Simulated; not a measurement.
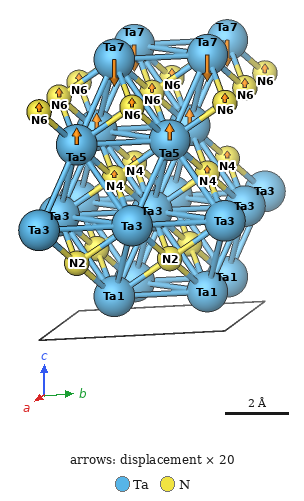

This is a constrained relaxation of a slab of composition Ta$_{4}$N$_{3}$ (cut from the Fm-3m phase). The starting structure is drawn; orange arrows show the displacements, 20 times their true length.

The picture is a ball-and-stick view of the 2 × 2 repeat of the cell, outlined in the plane, without the vacuum, seen slightly off an axis.

Case: clean slab, lower half held. The slab is the (1 1 1) face of TaN. 3 atoms are held fixed.

Computed with DFT r2SCAN, scalar-relativistic, plane waves, PAW. (plane-wave cutoff 500 eV; k-point mesh 9 × 9 × 1; occupations gaussian; smearing width 0.1 eV; no spin polarisation; dipole correction; atoms relaxed in a fixed cell; force threshold 0.03 eV/Å; at most 70 steps)

**Atoms of which element are displaced furthest, and by how much?**

Tantalum: up to 0.044 Å, against 0.016 Å for nitrogen.

**What happened in the run?**

Ta7 moves most: 0.044 Å along the normal (−c). By element the largest moves are Ta 0.044 Å, N 0.016 Å. The cell doesn't change. Near-neighbour distances that change, for instance: Ta5–Ta7 3.109 → 3.050 Å, N6–Ta7 2.198 → 2.164 Å, Ta3–Ta5 3.109 → 3.132 Å, N4–Ta5 2.198 → 2.207 Å. After 3 accepted moves (4 points after the start) the energy has fallen by 8.6 meV per cell of the calculation. The largest force component left free by the constraints goes from 0.3 to 0.029 eV/Å. 1 step only repeated the SCF at the same geometry. The run took 54 s on 2 threads of Arm Neoverse V2, on a shared host, peak memory 0.88 GiB.

Limits of the set-up: the cell has an odd number of electrons but was run without spin polarisation.
